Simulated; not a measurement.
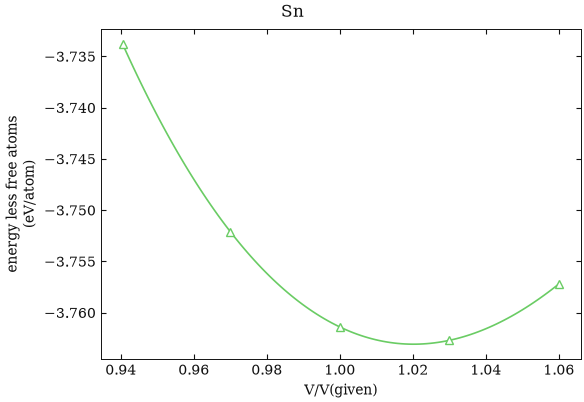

The figure shows the energy less free atoms against V/V(given) for Sn, space group I4/mmm (No. 139).

Cell as given: a = 3.316 Å, b = 3.316 Å, c = 3.316 Å, α = 104.53°, β = 104.53°, γ = 119.88°; 1 atom.

Method: periodic Kohn-Sham DFT of a crystal at fixed atoms, scaled to the stated factor times the given cell, energy less spherical unpolarised free atoms. Level: PBE.

```json
{"setting": "method", "value": "all-electron LAPW"}
{"setting": "relativity", "value": "scalar"}
{"setting": "k mesh", "value": "16×16×16"}
{"setting": "occupations", "value": "Fermi–Dirac"}
{"setting": "smearing width", "value": "0.05 eV"}
{"setting": "basis error target", "value": "1 (meV/atom)"}
{"setting": "nucleus", "value": "Gaussian"}
```

V(given) is 27.35 Å³/atom.

Q: What equilibrium volume and bulk modulus follow from the curve?

A: A third-order Birch–Murnaghan fit gives V0 = 27.91 Å³/atom, B0 = 47.5 GPa and B′ = 4.5.

Caveats: the atomic fractions, and in a volume scan the shape, are frozen while scaling, which makes layered, chain and framework solids too stiff.

The computed values:

| V/V(given) | energy less free atoms (eV/atom) |
| --- | --- |
| 0.941 | −3.7338 |
| 0.970 | −3.7521 |
| 1.000 | −3.7614 |
| 1.030 | −3.7627 |
| 1.060 | −3.7572 |

Cost: 5 timed runs behind this took 25 to 34 s of wall time each (median 28 s), on one thread (processor not recorded). The program was a development build.
